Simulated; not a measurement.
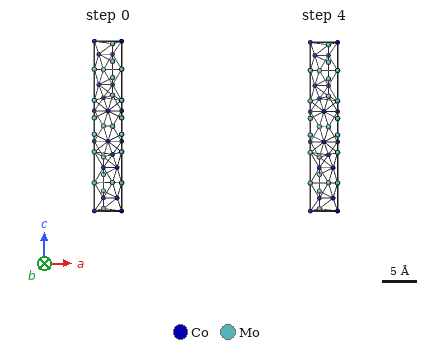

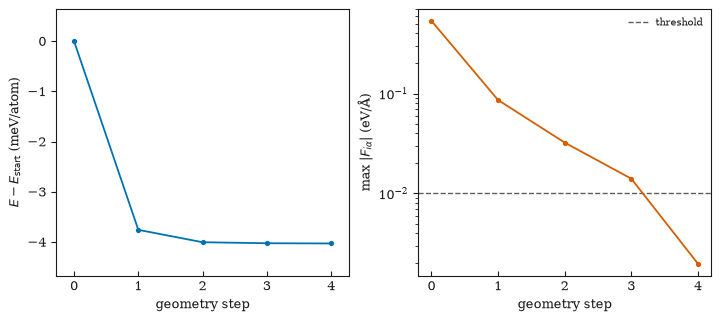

First and last geometry of a relaxation of solid Co$_{7}$Mo$_{6}$ (set up in R-3m), with the history of the run. The picture is a ball-and-stick view of the conventional cell (3 times the calculation's cell), seen along the b axis. Lengths and directions refer to the drawn axes.

The calculation used DFT PBE, scalar-relativistic, plane waves, PAW. (plane-wave cutoff 420 eV; k-point mesh 9 × 9 × 9; occupations gaussian; smearing width 0.1 eV; collinear spin; cell and atoms relaxed; force threshold 0.01 eV/Å; at most 80 steps)

Did the run converge, and what did it change?

The run was cut off at its time limit before it had confirmed the relaxation, so the last structure need not be the relaxed one. The energy falls by 4.0 meV per atom in 4 geometry steps. Largest force component: 0.53 eV/Å at the start, 0.002 eV/Å at the end. The pressure goes from −3.71 to 0.01 GPa. The largest moves relative to the cell, 0.030 Å, are those of Mo atoms. By element the largest moves are Mo 0.030 Å, Co 0.006 Å. The volume changes by −1.4 %, with a = b 4.762 → 4.746 Å (−0.3 %), c 25.615 → 25.423 Å (−0.7 %). Some distances before and after: Co–Mo 2.731 → 2.684 Å, Mo–Mo 2.469 → 2.510 Å, Mo–Mo 2.854 → 2.829 Å, Mo–Mo 2.651 → 2.629 Å. The space group stays R-3m (No. 166). The run took 8.1 min on 4 threads of Intel(R) Xeon(R) Platinum 8488C (Sapphire Rapids), with other jobs on the host, peak memory 2.6 GiB.

```tsv
step	E − E(0), meV/atom	largest force component, eV/Å	pressure, GPa	volume, Å³/atom
0	0.00	0.5339	-3.71	12.898
1	-3.76	0.0861	0.85	12.676
2	-4.01	0.0323	-0.01	12.716
3	-4.03	0.0141	-0.01	12.716
4	-4.03	0.0020	0.01	12.715
```
